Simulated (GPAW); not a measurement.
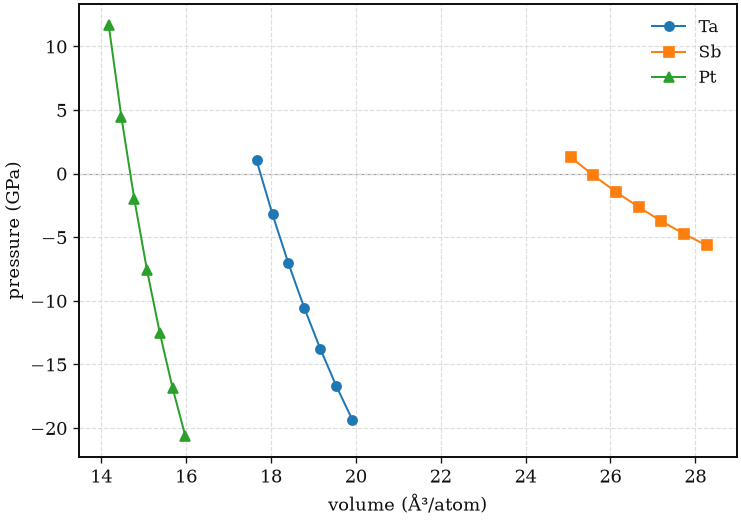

Computed with GPAW 26.7.0: PAW DFT in plane waves, on a grid or in atomic orbitals, no spin polarisation; energies at scaled volumes of the given cell, shape and fractions fixed, counted from the fit's minimum, third-order Birch-Murnaghan fit. Level: LDA.

occupations Fermi–Dirac; smearing width 0.05 eV; potentials GPAW PAW data sets (gpaw data 1.2.1); wave cutoff 600 eV.

**Figure.** Pressure against volume, with one curve for each element, for Pt, Sb and Ta (all in space group Fm-3m (No. 225)).

Settings that differ: Ta: k mesh 11×11×11; Sb: k mesh 10×10×10; Pt: k mesh 9×9×9.

The fitted equilibrium volumes, smallest first, are Pt 14.684, Ta 17.751, Sb 25.555 Å³/atom. The fitted bulk moduli, smallest first, are Sb 65.3, Ta 205.6, Pt 304.2 GPa. For Ta, the pressure falls from 1.03 GPa at volume 17.66 Å³/atom to −19.34 GPa at 19.92 Å³/atom, and changes sign near 17.75 Å³/atom. For Sb, the pressure falls from 1.28 GPa at volume 25.07 Å³/atom to −5.65 GPa at 28.27 Å³/atom, and changes sign near 25.54 Å³/atom. For Pt, the pressure falls from 11.70 GPa at volume 14.18 Å³/atom to −20.66 GPa at 15.98 Å³/atom, and changes sign near 14.68 Å³/atom.

Limits of the calculation: spin-orbit coupling left out, heavy elements (Pt).

One of the inputs:
```
from ase import Atoms
from ase.eos import EquationOfState
from ase.io import Trajectory
from ase.units import GPa
from gpaw import GPAW, PW

atoms = Atoms(['Sb'],
              cell=[[0.0, 2.3712425216, 2.3712425216],
                    [2.3712425216, 0.0, 2.3712425216],
                    [2.3712425216, 2.3712425216, 0.0]],
              scaled_positions=[[0.0, 0.0, 0.0]],
              pbc=True)

traj = Trajectory('eos.traj', 'w')
volumes, energies = [], []
for x in [0.94, 0.96, 0.98, 1.0, 1.02, 1.04, 1.06]:
    a = atoms.copy()
    a.set_cell(atoms.cell * x**(1 / 3), scale_atoms=True)
    calc = GPAW(mode=PW(600),
                xc='LDA',
                kpts={'size': (10, 10, 10), 'gamma': True},
                occupations={'name': 'fermi-dirac', 'width': 0.05},
                nbands=15,
                convergence={'density': 1e-05, 'energy': 1e-05},
                maxiter=150,
                txt=f'eos-{x:.2f}.txt')
    a.calc = calc
    energies.append(a.get_potential_energy(force_consistent=True))
    volumes.append(a.get_volume())
    p = -a.get_stress()[:3].mean() / GPa
    calc.write(f'eos-{x:.2f}.gpw')
    traj.write(a)
    print(f'{x:.2f} {volumes[-1]:10.4f} A^3 {energies[-1]:14.6f} eV {p:9.3f} GPa', flush=True)

v0, e0, B = EquationOfState(volumes, energies, eos='birchmurnaghan').fit()
print(f'V0 = {v0:.4f} A^3, E0 = {e0:.6f} eV, B0 = {B / GPa:.2f} GPa')
```

Run as:
```bash
OMP_NUM_THREADS=1 python run.py
```

Time and hardware: 3 timed runs behind this (LDA equation of state) took 36 to 63 s of wall time each, on one thread of Arm Neoverse V1 or Arm Neoverse V2. The hosts were shared, so the times are rough.
